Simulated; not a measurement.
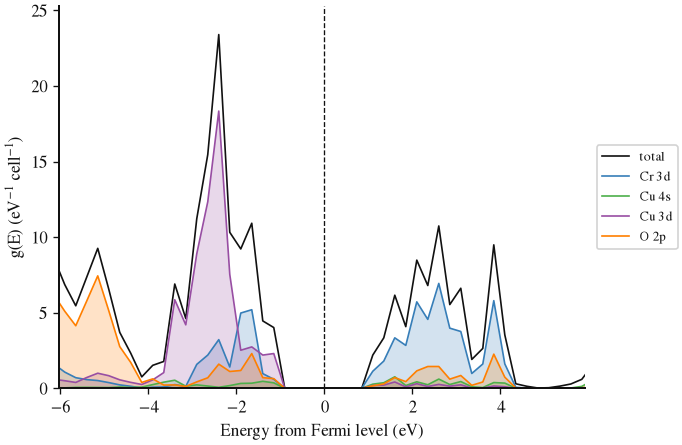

Density of states of CrCuO₂, space group P6_3/mmc (No. 194), 8 atoms in the cell, a database entry, rescaled. Method: DFT with r2SCAN, PAW plane waves, spin-polarised, 9×9×2 k mesh, Fermi-Dirac smearing of 0.1 eV. Energies are counted from the Fermi level. The partial curves are projected on Löwdin-orthogonalised atomic shells.

There is a gap; over the k points computed it is 1.94 eV. By projected weight, the top eV of the valence band is Cr 3d (40 %), Cu 3d (35 %) and O 2p (15 %); the bottom eV of the conduction band is Cr 3d (65 %). Over the range shown, the centre of the Cu 3d weight lies 2.5 eV below the Fermi level, and the shell is essentially full. The tallest peak in the window is at −2.4 eV; by projected weight it is Cu 3d (80 %) and Cr 3d (15 %).

The run kept no symmetry, so the electronic state (orbital or magnetic order) can be less symmetric than the lattice.

Run time: the run behind this (8 atoms in its input) needed 4.5 min of wall time on one thread (processor not recorded). The program was a development build.
